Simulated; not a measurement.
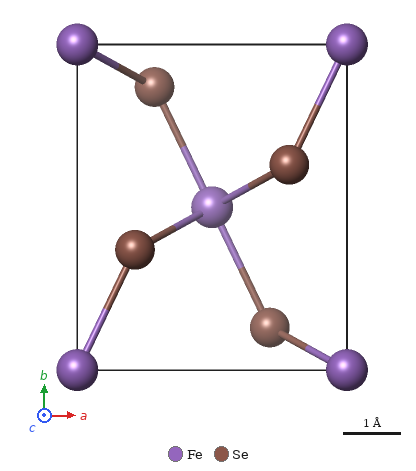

The crystal in a ball-and-stick representation, seen along the c axis. The lines enclose the conventional unit cell; boundary atoms appear with their images.

The cell is given by a = 4.78 Å, b = 5.78 Å, c = 3.58 Å, α = 90.00°, β = 90.00°, γ = 90.00°.

Treated as bonds: Fe–Se up to 2.98 Å, Se–Se up to 2.78 Å (cut-off distances).

The composition is FeSe2.

Which atoms are bonded to Fe?

Each Fe has six Se in a distorted octahedral arrangement at about 2.4 Å.

Is the bonded network molecular, chain-like, layered or three-dimensional?

The bonds build a three-dimensional framework.

Its origin is a measured structure from the Crystallography Open Database. Earlier steps of the study may have refined or changed the cell and positions. It was run through an electronic-structure code as a DFT input.

At this level of theory the cell isn't at rest (compressed, at 20 GPa and force components up to 1.2 eV/Å), so its distances can differ from those at equilibrium, the more so the softer the solid.

Time and hardware: the run behind this (6 atoms in its input) needed 32 s of wall time on 2 threads of Arm Neoverse V2, with a peak memory of 0.61 GiB. The host was shared, so the time is rough. The program was a development build.
